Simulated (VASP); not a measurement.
Input of the run:

POSCAR:
```
NbB2
1.0
    3.0860000000      0.0000000000      0.0000000000
   -1.5430000000      2.6725544000      0.0000000000
    0.0000000000      0.0000000000      3.3060000000
Nb B
1 2
Direct
    0.0000000000      0.0000000000      0.0000000000
    0.3333333300      0.6666666700      0.5000000000
    0.6666666700      0.3333333300      0.5000000000
```

INCAR.step1:
```
ALGO = Normal
EDIFF = 1E-7
ENCUT = 520
GGA = PS
ISIF = 2
ISMEAR = 0
LASPH = T
LCHARG = T
LMAXMIX = 4
LREAL = F
LWAVE = F
NBANDS = 16
NELM = 80
PREC = Accurate
SIGMA = 0.1
```

KPOINTS.step1:
```
k-points
0
Gamma
  15 15 12
```

INCAR.step2:
```
ALGO = Normal
EDIFF = 1E-7
ENCUT = 520
GGA = PS
ICHARG = 11
ISIF = 2
ISMEAR = -5
LASPH = T
LCHARG = F
LMAXMIX = 4
LORBIT = 11
LREAL = F
LWAVE = F
NBANDS = 16
NEDOS = 2001
NELM = 80
PREC = Accurate
SIGMA = 0.1
```

KPOINTS.step2:
```
k-points
0
Gamma
  23 23 18
```

System: AlB2-type NbB2, space group P6/mmm, 3 atoms in the cell.

VASP; PBEsol, VASP PAW PBE potentials, release 64 (Nb_sv, B), no spin polarisation, no spin-orbit coupling, 15×15×12 k mesh in the self-consistent step, 520 eV cutoff, Gaussian smearing of 0.1 eV.

What does the calculation give for the electronic structure?

It is a metal. The density of states at the Fermi level is about 0.99 per eV and cell (mean within 0.25 eV), or 0.33 per atom. By projected weight, the states within 0.3 eV of the Fermi level are Nb (79 %) and B (21 %). The tallest peak in the window is at −4.8 eV; by projected weight it is B (51 %) and Nb (49 %).

The density of states was taken on a 23×23×18 mesh with the tetrahedron method. The PAW data sets were made with another functional. The cell was derived from a database entry in an earlier step, so it needn't be the measured one.

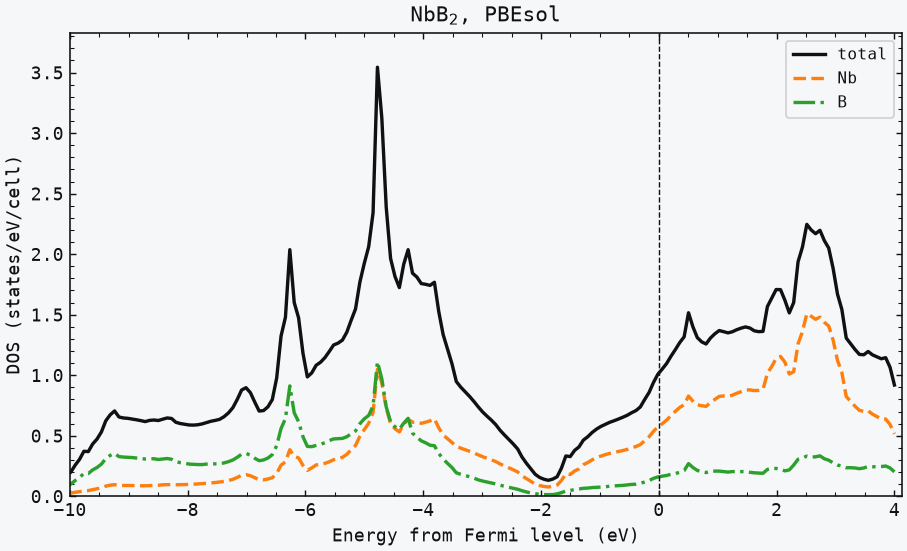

Density of states. Energies are counted from the Fermi level. The partial curves are projected inside the PAW spheres; the rest of the total lies in parts that aren't drawn and between the spheres.

The VASP run behind this (3 atoms in its input) took 2.3 min of wall time on one MPI rank of Intel Xeon Platinum 8259CL (Skylake/Cascade Lake). Command: `mpirun -np 1 vasp_std > vasp.out`. The host was shared, so the time is rough.
